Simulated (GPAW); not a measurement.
# ZrB2 (P6/mmm) in GPAW: further runs

Runs on ZrB2. Level: PBEsol. Tasks: single point.

Everything below comes from runs of GPAW 26.7.0. Logs are shortened: lines on timing, memory, paths and dates and some standing lists are left out, and cuts for length are marked. The log counts tension as positive stress, the text compression.

## Step 1: The crystal as given

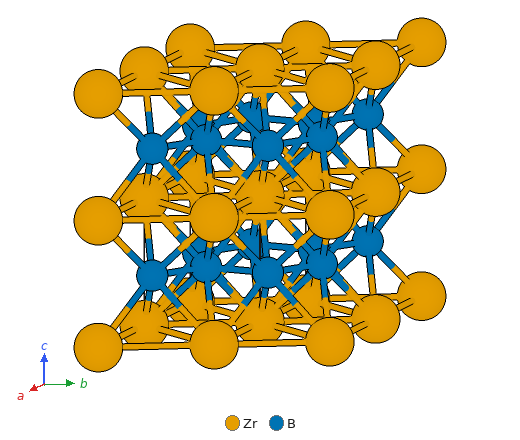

The structure, seen slightly off an axis (zirconium amber, boron blue).

## Step 2: Single point, PBEsol, 10.25 Å³/atom

run.py reads:

```python
from ase import Atoms
from ase.dft.bandgap import bandgap
from ase.io import write
from ase.units import GPa
from gpaw import GPAW, PW, setup_paths

setup_paths.insert(0, '.')

atoms = Atoms(['Zr', 'B', 'B'],
              cell=[[3.0432, 0.0, 0.0],
                    [-1.5216, 2.6354885088, 0.0],
                    [0.0, 0.0, 3.8335503472]],
              scaled_positions=[[0.0, 0.0, 0.0],
                                [0.6666666667, 0.3333333333, 0.5],
                                [0.3333333333, 0.6666666667, 0.5]],
              pbc=True)

calc = GPAW(mode=PW(800),
            xc='PBEsol',
            kpts={'size': (8, 8, 7), 'gamma': True},
            occupations={'name': 'fermi-dirac', 'width': 0.05},
            nbands=20,
            convergence={'density': 1e-05, 'energy': 1e-05},
            maxiter=150,
            txt='gpaw.txt')
atoms.calc = calc
energy = atoms.get_potential_energy()
forces = atoms.get_forces()
stress = atoms.get_stress()
calc.write('gs.gpw')
write('result.traj', atoms)
print(f'Energy: {energy:.6f} eV')
print('Forces (eV/A):')
print(forces.round(4))
print('Stress (GPa):', (stress / GPa).round(3))
print('Fermi level:', round(calc.get_fermi_level(), 4), 'eV')
print(f'Gap: {bandgap(calc)[0]:.4f} eV, direct: {bandgap(calc, direct=True)[0]:.4f} eV')
```

Potentials or basis: PAW data sets generated in the run's folder for this functional, pw.

Run with:

```console
$ gpaw-setup -f PBEsol B Zr
$ OMP_NUM_THREADS=1 python run.py
```

gpaw.txt:

```text
__  _  _
 | _ |_)|_||  |
 |__||  | ||/\| - 26.7.0

Input parameters:
  mode=PW(ecut=800.0),
  convergence={'density': 1e-05, 'energy': 1e-05},
  kpts=MonkhorstPack(size=(8, 8, 7), gamma=True),
  maxiter=150,
  nbands=20,
  occupations=Occupations(name='fermi-dirac', width=0.05),
  xc=XC(name='PBEsol')

Diagonalizing LCAO Hamiltonian
Converting LCAO to pw mode

         B  B

       Zr

Atoms  # Å, Bohr magnetons
|   | symbol |         x |        y |        z |    initial magnetic moments |
|---|--------|-----------|----------|----------|-----------------------------|
| 0 |     Zr |  0.000000 | 0.000000 | 0.000000 | ( 0.0000,  0.0000,  0.0000) |
| 1 |      B |  1.521600 | 0.878496 | 1.916775 | ( 0.0000,  0.0000,  0.0000) |
| 2 |      B | -0.000000 | 1.756992 | 1.916775 | ( 0.0000,  0.0000,  0.0000) |

Unit cell  # Å
| periodic |         x |        y |        z |  lengths |     angles |
|----------|-----------|----------|----------|----------|------------|
|      yes |  3.043200 | 0.000000 | 0.000000 | 3.043200 |  90.000000 |
|      yes | -1.521600 | 2.635489 | 0.000000 | 3.043200 |  90.000000 |
|      yes |  0.000000 | 0.000000 | 3.833550 | 3.833550 | 120.000000 |

Number of symmetries: 24
Symmetry operations  # r_c * U_cc + t_c -> r_c
|    | kind |            matrix            |
|----|------|------------------------------|
|  0 |  σ   |  1, 1, 0,  0,-1, 0,  0, 0, 1 |
|  1 |  C2  |  1, 1, 0,  0,-1, 0,  0, 0,-1 |
|  2 |  C6  |  1, 1, 0, -1, 0, 0,  0, 0, 1 |
|  3 |  S6  |  1, 1, 0, -1, 0, 0,  0, 0,-1 |
|  4 |  E   |  1, 0, 0,  0, 1, 0,  0, 0, 1 |
|  5 |  σ   |  1, 0, 0,  0, 1, 0,  0, 0,-1 |
|  6 |  σ   |  1, 0, 0, -1,-1, 0,  0, 0, 1 |
|  7 |  C2  |  1, 0, 0, -1,-1, 0,  0, 0,-1 |
|  8 |  σ   |  0, 1, 0,  1, 0, 0,  0, 0, 1 |
|  9 |  C2  |  0, 1, 0,  1, 0, 0,  0, 0,-1 |
| 10 |  C3  |  0, 1, 0, -1,-1, 0,  0, 0, 1 |
| 11 |  S3  |  0, 1, 0, -1,-1, 0,  0, 0,-1 |
| 12 |  C6  |  0,-1, 0,  1, 1, 0,  0, 0, 1 |
| 13 |  S6  |  0,-1, 0,  1, 1, 0,  0, 0,-1 |
| 14 |  σ   |  0,-1, 0, -1, 0, 0,  0, 0, 1 |
| 15 |  C2  |  0,-1, 0, -1, 0, 0,  0, 0,-1 |
| 16 |  σ   | -1, 0, 0,  1, 1, 0,  0, 0, 1 |
| 17 |  C2  | -1, 0, 0,  1, 1, 0,  0, 0,-1 |
| 18 |  C2  | -1, 0, 0,  0,-1, 0,  0, 0, 1 |
| 19 |  i   | -1, 0, 0,  0,-1, 0,  0, 0,-1 |
| 20 |  C3  | -1,-1, 0,  1, 0, 0,  0, 0, 1 |
| 21 |  S3  | -1,-1, 0,  1, 0, 0,  0, 0,-1 |
| 22 |  σ   | -1,-1, 0,  0, 1, 0,  0, 0, 1 |
| 23 |  C2  | -1,-1, 0,  0, 1, 0,  0, 0,-1 |

BZ-sampling:
  Number of BZ points: 448
  Number of IBZ points: 40

  Monkhorst-Pack size: [8, 8, 7]
  Monkhorst-Pack shift: [0.0625, 0.0625, 0.0]

K-points  # in reciprocal-cell coordinates
|     |                                coordinates |     weight |
|-----|--------------------------------------------|------------|
|   0 | (  0.00000000,   0.00000000,   0.00000000) | 0.00223214 |
|   1 | (  0.00000000,   0.00000000,   0.14285714) | 0.00446429 |
|   2 | (  0.00000000,   0.00000000,   0.28571429) | 0.00446429 |
|   3 | (  0.00000000,   0.00000000,   0.42857143) | 0.00446429 |
|   4 | (  0.12500000,   0.00000000,   0.00000000) | 0.01339286 |
|   5 | (  0.12500000,   0.00000000,   0.14285714) | 0.02678571 |
|   6 | (  0.12500000,   0.00000000,   0.28571429) | 0.02678571 |
|   7 | (  0.12500000,   0.00000000,   0.42857143) | 0.02678571 |
|   8 | (  0.25000000,  -0.12500000,   0.00000000) | 0.01339286 |
|   9 | (  0.25000000,  -0.12500000,   0.14285714) | 0.02678571 |
| ... |                                            |            |
|  39 | (  0.50000000,   0.50000000,   0.42857143) | 0.01339286 |

Plane wave coefficients: 1601
Cutoff: 800.0 eV

Spin-components: 1 (collinear spins)
Bands:           20
Projectors:      16
Spin-degeneracy: 2
Datatype:        complex128

Parallelization:
  kpt:    1
  domain: 1
  band:   1

Density:
  Valence electrons: 18.0
  Components: 1
  Grid points: [20 20 27]
  Charge: 0.0  # |e|

Potential:
  Grid points: [20 20 27]

species:
  Zr:
    name:    Zirconium
    Z:       40.0
    valence: 12
    core:    28
    charge:  0.0  # [|e|]
    compensation charges:
      type: gauss
      rc: 0.40  # [Å]
      lmax: 2
    cutoffs:
      filter: 2.39  # [Å]
      core: 1.59  # [Å]
    projectors
    | kind |    occ | energy [eV] | rcut [Å] |
    |------|--------|-------------|----------|
    |   4s |  2.000 |     -54.429 |    1.323 |
    |   5s |  2.000 |      -4.463 |    1.323 |
    |   4p |  6.000 |     -32.434 |    1.334 |
    |   5p |  0.000 |      -1.454 |    1.334 |
    |   4d |  2.000 |      -3.613 |    1.244 |
    |    d |        |      23.598 |    1.244 |

    Using partial waves for Zr as LCAO basis

  B:
    name:    Boron
    Z:       5.0
    valence: 3
    core:    2
    charge:  0.0  # [|e|]
    compensation charges:
      type: gauss
      rc: 0.20  # [Å]
      lmax: 2
    cutoffs:
      filter: 1.14  # [Å]
      core: 1.42  # [Å]
    projectors
    | kind |    occ | energy [eV] | rcut [Å] |
    |------|--------|-------------|----------|
    |   2s |  2.000 |      -9.361 |    0.635 |
    |   2p |  1.000 |      -3.555 |    0.635 |
    |    s |        |      17.850 |    0.635 |
    |    p |        |      23.657 |    0.635 |
    |    d |        |       0.000 |    0.635 |

    Using partial waves for B as LCAO basis

Reference energy: -99169.565572  # eV

eigensolver:
  PPCG
  Converge bands: occupied
  niter=2

density mixing:
  MSR1-Mixer
  Pratt-step length: 0.05
  Maximum mixing coefficient: 0.75
  Old densities: 10
  SVD Regularization: 0.005
  Good broyden scale: 1.0
  Trust region scale: 1.0
  Backstep threshold: 4.0
  History deletion threshold: 6.0
  Fourier metric: weight=20.0, sigma=0.015

occupation numbers:
  Fermi-Dirac:
    width: 0.0500  # eV

poisson solver:
  ecut: 6400.0  # eV

xc functional:
  name: PBEsol with 2 nearest neighbor stencil

convergence criteria:
- Maximum integral of absolute [dens]ity change: 1e-05 electrons / valence electron
- Maximum [total energy] change in last 3 cyles: 1e-05 eV / valence electron
- Maximum integral of absolute [eigenst]ate change: 4e-08 eV^2 / valence electron
maximum number of iterations: 150

SCF iterations
|iter     | |      energy | eigst |  dens |
|---------|-|-------------|-------|-------|
|iter:   1| |  -26.544608 | +0.25 |       |
|iter:   2| |  -26.141832 | -1.72 | -0.95 |
|iter:   3| |  -25.092306 | -1.20 | -1.02 |
|iter:   4| |  -25.081946 | -2.74 | -1.68 |
|iter:   5| |  -25.084656 | -3.56 | -2.03 |
|iter:   6| |  -25.084764 | -4.39 | -2.71 |
|iter:   7| |  -25.084760c| -5.99 | -3.36 |
|iter:   8| |  -25.084760c| -7.57c| -4.15 |
|iter:   9| |  -25.084760c| -7.79c| -4.86 |
|iter:  10| |  -25.084760c| -8.56c| -5.40c|

Converged in 10 steps
Energy contributions relative to reference atoms: (reference = -99169.565572)

Energy contributions:
  Kinetic:          17.794104
  Coulomb:         -16.410433
  Zero:              0.380266
  External:          0.000000
  Xc:              -26.846402
  Entropy:          -0.004591
  Spinorbit:         0.000000
  ----------------------------
  Free energy:     -25.087056
  Extrapolated:    -25.084760

dipole moment: (-5.554386, -9.620480, -13.993836)  # |e|*Ang

Fermi level: 11.658
Eigenvalues  # (at kpt = [0.000, 0.000, 0.000])
| band index |      eig [eV] | occ [0-2] |
|------------|---------------|-----------|
|          0 |       -36.905 |     2.000 |
|          1 |       -15.171 |     2.000 |
|          2 |       -14.365 |     2.000 |
|          3 |       -14.365 |     2.000 |
|          4 |        -0.990 |     2.000 |
|          5 |         8.619 |     2.000 |
[... 9 lines left out ...]
|         15 |        18.547 |     0.000 |
|         16 |        20.312 |     0.000 |
|        ... |               |           |
|         19 |        29.718 |     0.000 |

No gap
No difference between direct/indirect transitions

Forces  # eV/Ang
|       x |        y |       z |
|---------|----------|---------|
| 0.00000 | -0.00000 | 0.00000 |  # Zr   0
| 0.00000 | -0.00000 | 0.00000 |  # B    1
| 0.00000 |  0.00000 | 0.00000 |  # B    2

Stress tensor  # eV/Ang^3
|         x |         y |        z |
|-----------|-----------|----------|
| -0.076120 | -0.000000 | 0.000000 |
|  0.000000 | -0.076120 | 0.000000 |
|  0.000000 |  0.000000 | 0.180536 |

# Writing to gs.gpw (mode='')
```

It took 26 s on 1 thread of Arm Neoverse V1, shared host; peak memory 0.17 GiB.

What came out:

```yaml
Free_energy: -25.0871 eV
Pressure: -1.5 GPa
Band_gap_on_the_k_mesh: none (metal or under the smearing width)
```

Caveat: the density grid can change from cell to cell, which puts small steps into energies and stress.

## Step 3: Single point, PBEsol, 10.25 Å³/atom

Changes to run.py since step 2:

```diff
@@ -9,5 +9,5 @@
 atoms = Atoms(['Zr', 'B', 'B'],
-              cell=[[3.0432, 0.0, 0.0],
-                    [-1.5216, 2.6354885088, 0.0],
-                    [0.0, 0.0, 3.8335503472]],
+              cell=[[3.1066, 0.0, 0.0],
+                    [-1.5533, 2.6903945194, 0.0],
+                    [0.0, 0.0, 3.6786755519]],
               scaled_positions=[[0.0, 0.0, 0.0],
```

Potentials or basis: PAW data sets generated in the run's folder for this functional, pw.

Run with:

```console
$ gpaw-setup -f PBEsol B Zr
$ OMP_NUM_THREADS=1 python run.py
```

Run time: 30 s. Hardware: 1 thread of Arm Neoverse V1, shared host; peak memory 0.17 GiB.

Results (log left out):

- Free energy: -25.3345 eV
- Pressure: -3.6 GPa
- Band gap on the k mesh: none (metal or under the smearing width)

Caveat: the density grid can change from cell to cell, which puts small steps into energies and stress.
